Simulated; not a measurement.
# Calculations on TaRu

Part 1: Relaxation

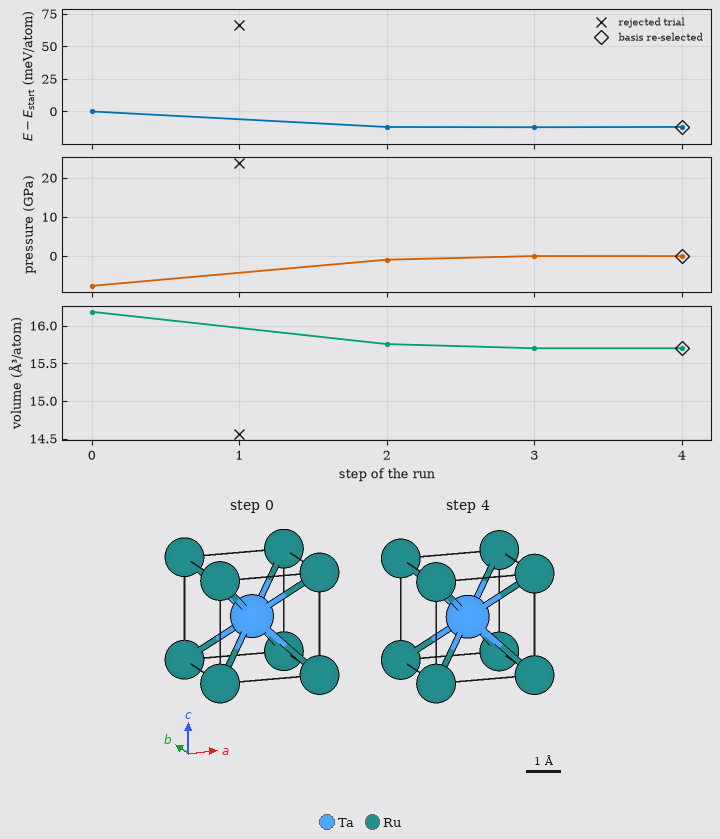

First and last geometry of a relaxation of solid TaRu (set up in Pm-3m), with the history of the run. Style: ball-and-stick. Shown: the cell of the calculation, slightly off an axis.

All numbers below come from DFT r2SCAN, scalar-relativistic, plane waves, PAW. Set-up: plane-wave cutoff 500 eV; k-point mesh 14 × 14 × 14; occupations gaussian; smearing width 0.1 eV; no spin polarisation; cell and atoms relaxed; force threshold 0.005 eV/Å; at most 80 steps.

> What do the curves and the structures tell?

It converged. Over 2 accepted moves (4 points after the start) the energy falls by 11.9 meV per atom. All forces vanish by symmetry, so only the cell relaxes. The pressure goes from −7.64 to −0.02 GPa. The line search rejected the trial step at point 1 of the run, counted from 0. At 1 point the geometry stayed and the basis and grid were re-selected for the new cell (energy shift of 0.2 meV per atom at most each time). No atom moves by more than 0.005 Å relative to the cell. The volume changes by −3.0 %, with a = b = c 3.187 → 3.155 Å (−1.0 %). Near-neighbour distances that change, for instance: Ta–Ta 3.187 → 3.155 Å, Ru–Ta 2.760 → 2.732 Å. The space group stays Pm-3m (No. 221).

Part 2: Relaxation

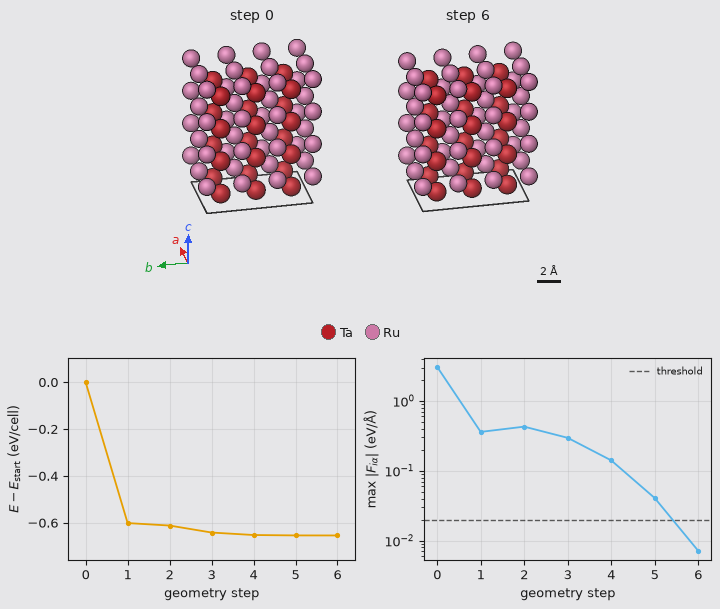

First and last geometry of a relaxation of a slab of composition TaRu (cut from the Pm-3m phase), with the history of the run. Style: spheres-only. Shown: the 2 × 3 repeat of the cell, outlined in the plane, without the vacuum, from a free direction.

Case: (1 0 0) slab, atoms relaxed. The slab is the (1 0 0) face of TaRu.

Method: DFT r2SCAN, scalar-relativistic, plane waves, PAW. (plane-wave cutoff 500 eV; k-point mesh 11 × 11 × 1; occupations gaussian; smearing width 0.1 eV; no spin polarisation; dipole correction; atoms relaxed in a fixed cell; force threshold 0.02 eV/Å; at most 60 steps)

> Did the run converge, and what did it change?

It converged. The largest move relative to the layer's centre is that of a Ru atom, 0.28 Å along the normal (−c). By element the largest moves are Ru 0.28 Å, Ta 0.19 Å. The cell doesn't change. Among the contacts that change: Ru–Ru 3.155 → 2.898 Å, Ta–Ta 3.155 → 2.959 Å, Ru–Ta 2.732 → 2.539 Å, Ru–Ta 2.732 → 2.632 Å. Bond angles that change, for instance: Ta–Ru–Ta 109.5° → 122.9°, Ta–Ru–Ta 70.5° → 76.8°. The energy falls by 0.654 eV per cell of the calculation in 6 geometry steps. The largest force component goes from 3.1 to 0.0072 eV/Å.

Part 3: A change

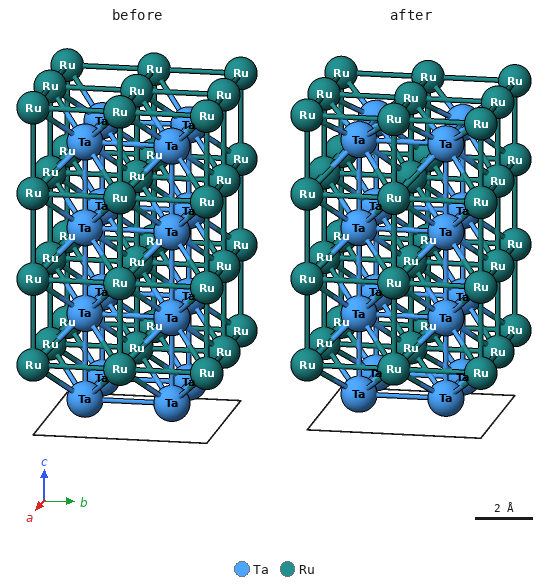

Left: a (1 0 0) slab of TaRu as cut from the relaxed bulk. Right: the same structure after one change, at the same scale. A ball-and-stick model of the 2 × 2 repeat of the cell, outlined in the plane, without the vacuum, seen slightly off an axis.

Computed with an electronic-structure code, DFT r2SCAN, scalar-relativistic, plane waves, PAW. Set-up: plane-wave cutoff 500 eV; occupations gaussian; smearing width 0.1 eV; no spin polarisation. The k-mesh is chosen for each cell (11×11×11, 11×11×1).

The atoms of the slab are relaxed at the bulk's in-plane cell.

What does the change do?

Answer. The surface energy (mean of the two faces) falls from 3.27 to 2.74 J/m². The top spacing, between the Ru and Ta planes, goes from 1.58 to 1.21 Å (−23.1 %), the bottom one (Ta to Ru) from 1.58 to 1.40 Å (−11.4 %). The cell stays as it was. The largest move relative to the layer's centre is that of a Ru atom, 0.28 Å along the normal (−c). By element the largest moves are Ru 0.28 Å, Ta 0.19 Å. Some distances before and after: Ru–Ru 3.155 → 2.898 to 3.168 Å, Ta–Ta 3.155 → 2.959 to 3.241 Å, Ru–Ta 2.732 → 2.539 to 2.796 Å.

Wall times, where recorded: r2SCAN single point (2 runs, 2 to 8 atoms), 3.2 to 52 s each on 2 threads of Intel Xeon Platinum 8488C (Sapphire Rapids); r2SCAN cell relaxation (2 atoms), 45 s on one thread of Arm Neoverse V2; r2SCAN relaxation (8 atoms), 5.5 min on 2 threads of Intel Xeon Platinum 8488C (Sapphire Rapids). Launch command of the longest: `dft run input.yaml --threads 2 --pin off --max-ram 5120MiB --backend cpu --events-out ev --progress --plain --runs-dir out`. Each time covers all that its run computed. The hosts were shared, so the times are rough. The program was a development build.
